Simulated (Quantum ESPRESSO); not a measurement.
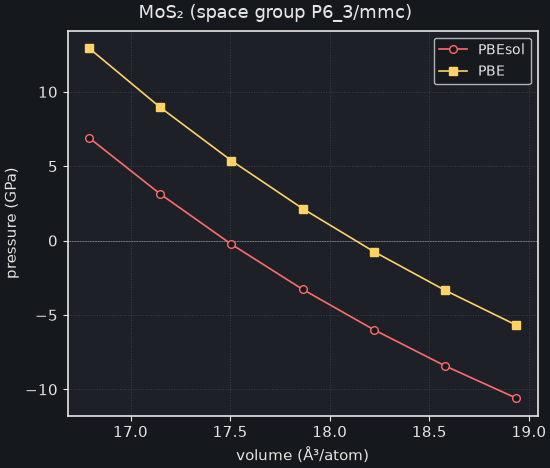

Computed with Quantum ESPRESSO 7.5: plane-wave DFT, no spin polarisation; energies at scaled volumes of the given cell, shape and fractions fixed, counted from the fit's minimum, third-order Birch-Murnaghan fit. All runs: no spin polarisation.

- k mesh: 10×10×3
- occupations: Fermi–Dirac
- smearing width: 0.05 eV

Caption: Pressure against volume, with one curve for each functional, for MoS₂ (space group P6_3/mmc).

Settings that differ: PBEsol: density cutoff 4900 eV, wave cutoff 612 eV, potentials GBRV-1.5-PBEsol; PBE: density cutoff 3810 eV, wave cutoff 952 eV, potentials SG15-PBE-1.2.

The fitted equilibrium volumes, smallest first, are PBEsol 17.495, PBE 18.132 Å³/atom. The fitted bulk moduli, smallest first, are PBE 142.9, PBEsol 157.4 GPa. For PBEsol, the pressure falls from 6.91 GPa at volume 16.79 Å³/atom to −10.59 GPa at 18.94 Å³/atom, and changes sign near 17.48 Å³/atom. For PBE, the pressure falls from 12.93 GPa at volume 16.79 Å³/atom to −5.68 GPa at 18.94 Å³/atom, and changes sign near 18.13 Å³/atom.

Keep in mind: the atomic fractions, and in a volume scan the shape, are frozen while scaling, which makes layered, chain and framework solids too stiff.

Wall-clock times with 6 atoms in the input: PBEsol single point (7 runs), 43 to 67 s each; PBE single point (7 runs), 53 to 86 s each; PBEsol equation of state, 5.9 min; PBE equation of state, 8 min. They ran on 2 MPI ranks of Arm Neoverse V1. The times give a sense of scale, and aren't a controlled comparison. The hosts were shared with other jobs, which can slow a run.
